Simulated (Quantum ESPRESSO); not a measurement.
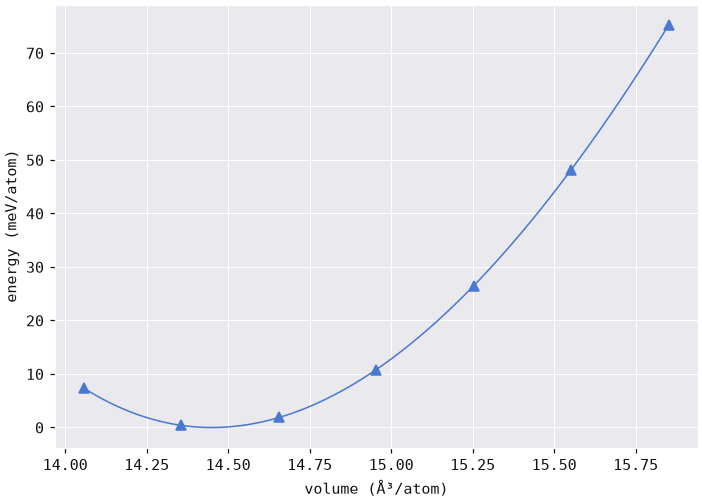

The plot gives the computed energy against volume.

Method: plane-wave DFT, no spin polarisation; energies at scaled volumes of the given cell, shape and fractions fixed, counted from the fit's minimum, third-order Birch-Murnaghan fit (Quantum ESPRESSO 7.5). Level: PBEsol.

**For which of these solids was it computed?**
A. TiRh, P4/mmm (No. 123)
B. BiBrO, P4/nmm (No. 129)
C. CdSe, P6_3mc (No. 186)
D. Sn, Im-3m (No. 229)

A, TiRh: energy from 0.41 meV/atom to 75.26 meV/atom, V0 14.45 Å³/atom, B0 210 GPa. The others give: BiBrO, energy from 0.10 meV/atom to 26.70 meV/atom, V0 20.73 Å³/atom, B0 89.4 GPa; CdSe, energy from 0.27 meV/atom to 23.47 meV/atom, V0 28.32 Å³/atom, B0 51.7 GPa; Sn, energy from 0.13 meV/atom to 42.73 meV/atom, V0 25.96 Å³/atom, B0 52.5 GPa.

For BiBrO, limits of the calculation: spin-orbit coupling left out, heavy elements; shape and atomic fractions are frozen while scaling, which makes layered, chain and framework solids too stiff.

For CdSe, limits of the calculation: shape and atomic fractions are frozen while scaling, which makes layered, chain and framework solids too stiff.

For TiRh, limits of the calculation: shape and atomic fractions are frozen while scaling, which makes layered, chain and framework solids too stiff.

Time and hardware: 4 timed runs behind this (PBEsol equation of state) needed 66 s to 12 min of wall time each, on 2 MPI ranks of various AMD EPYC and Arm Neoverse processors. Launch command: `OMP_NUM_THREADS=1 mpirun -n 2 pw.x -nk 2 -in pw.in > pw.out`. The hosts were shared with other jobs.
